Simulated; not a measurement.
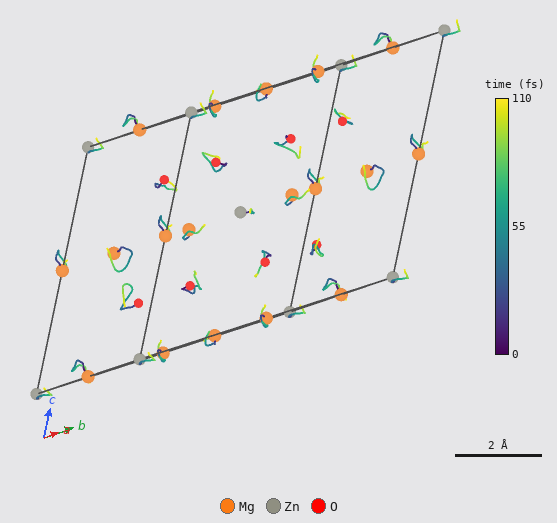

First-principles dynamics of a 16-atom cell of Mg$_{3}$ZnO$_{4}$ (set up in Pm-3m), 110 fs long. Lines trace each atom's path, coloured by time; spheres stand at the starting positions. Seen from a free direction in the reduced simulation cell.

Computed with an electronic-structure code, DFT PBE, scalar-relativistic, plane waves, PAW. Settings: plane-wave cutoff 420 eV; k-point mesh 2 × 2 × 2; Fermi-Dirac smearing 0.224 eV; volume 1.1 times that of the reference crystal; Langevin thermostat and barostat (NPT); set temperature 2600 K; time step 2 fs; friction 0.05 per fs; target pressure 0 GPa.

Input file:
```yaml
crystal:
  lattice:
    - [-4.4182391539, 4.4182391539, 0.0]
    - [0.0, 4.4182391539, -4.4182391539]
    - [-4.4182391539, 0.0, -4.4182391539]
  atoms:
    - { symbol: Mg, position: [0.0, 0.5, 0.0] }
    - { symbol: Mg, position: [0.5, 0.0, 0.5] }
    - { symbol: Mg, position: [0.5, 0.5, 0.0] }
    - { symbol: Mg, position: [0.0, 0.0, 0.5] }
    - { symbol: Mg, position: [0.5, 0.0, 0.0] }
    - { symbol: Mg, position: [0.0, 0.5, 0.5] }
    - { symbol: Zn, position: [0.5, 0.5, 0.5] }
    - { symbol: Zn, position: [0.0, 0.0, 0.0] }
    - { symbol: O, position: [0.25, 0.75, 0.25] }
    - { symbol: O, position: [0.75, 0.25, 0.75] }
    - { symbol: O, position: [0.75, 0.75, 0.75] }
    - { symbol: O, position: [0.25, 0.25, 0.25] }
    - { symbol: O, position: [0.75, 0.25, 0.25] }
    - { symbol: O, position: [0.25, 0.75, 0.75] }
    - { symbol: O, position: [0.75, 0.75, 0.25] }
    - { symbol: O, position: [0.25, 0.25, 0.75] }
basis:
  ecutwfc: 420
kpoints:
  mp_grid: { grid: [2, 2, 2], shift: [0.5, 0.5, 0.5] }
hamiltonian:
  xc: pbe
scf:
  occupations: { method: fermi_dirac, width: 0.2241 }
  lower_state_search: "off"
  convergence: { dr2_threshold: 1.0e-07 }
output:
  forces: true
  stress: true
md:
  timestep: 2.0
  n_steps: 55
  ensemble: npt_langevin
  temperature: 2600.0
  initial_velocities: maxwell_boltzmann
  seed: 63627
  friction: 0.05
  pressure: 0.0
```

Command:
```bash
dft run input.yaml --threads 1 --pin off --max-ram 2560MiB --backend cpu --events-out ev --progress --plain --runs-dir out
```

### Describe the motion.

In the second half of the run the atoms are, in the root-mean-square, this far from where they began (common drift taken out): O 0.41 Å, Zn 0.38 Å, Mg 0.29 Å. The run lasts only 110 fs, too short to tell vibration from diffusion. The conserved quantity stays between −1.6 and 0.74 meV per atom of its start. A straight-line fit has a slope that amounts to −2 meV per atom over 110 fs (0.6 % of the mean kinetic energy), and the ripple about it is 0.5 % of the kinetic energy's fluctuation. With a drift under 2 % and a ripple under 7 %, the integration is accurate.

The run took about 4 core-minutes on a shared host.
